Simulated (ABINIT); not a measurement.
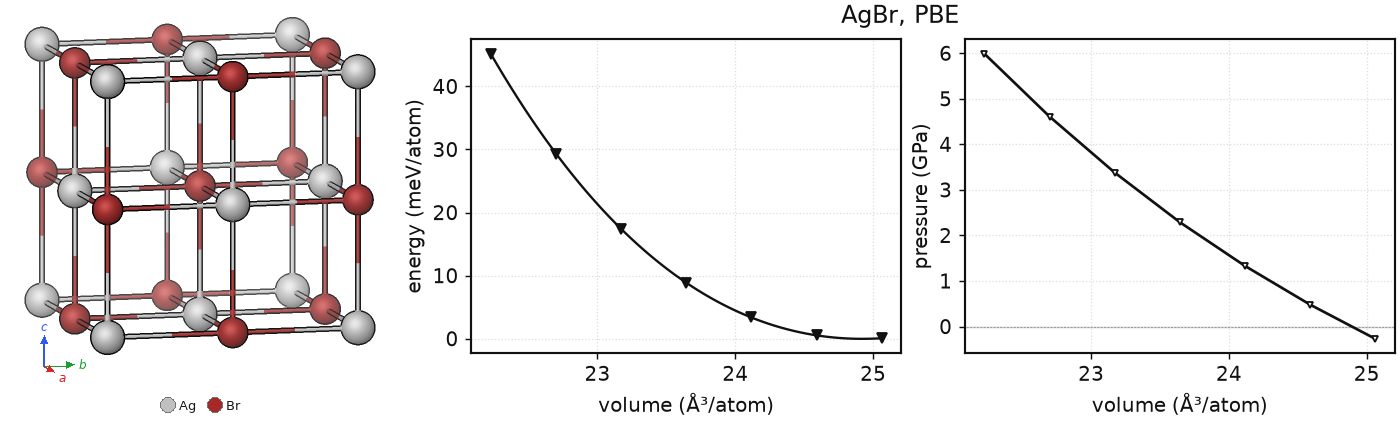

The plot gives the computed energy and pressure against volume for AgBr, space group Fm-3m (No. 225). The conventional cell is drawn beside the plot.

Cell as given: a = 4.059 Å, b = 4.059 Å, c = 4.059 Å, α = 60.00°, β = 60.00°, γ = 60.00°; 2 atoms.

Method: plane-wave DFT, no spin polarisation; energies at scaled volumes of the given cell, shape and fractions fixed, counted from the fit's minimum, third-order Birch-Murnaghan fit (ABINIT 10.8.3). Level: PBE.

- k mesh: 8×8×8
- occupations: Fermi–Dirac
- smearing width: 0.05 eV
- potentials: JTH PAW PBE v2.0
- wave cutoff: 625.9 eV
- program settings: ecut fine grid 1224.51 eV

### How stiff is the solid, and where is its volume at rest?

A third-order Birch–Murnaghan fit gives V0 = 24.92 Å³/atom, B0 = 39 GPa and B′ = 5.3.

### What does the pressure do across the range?

It falls from 5.99 GPa at volume 22.23 Å³/atom to −0.27 GPa at 25.06 Å³/atom, and changes sign near 24.89 Å³/atom.

Caveats: pressures at fixed basis lie under the slope of the energies.

Run time: the PBE equation of state behind this (2 atoms in its input) took 2.3 min of wall time on one thread of Arm Neoverse V1. Command: `abinit run.abi > log 2>&1`. The host was shared, so the time is rough.
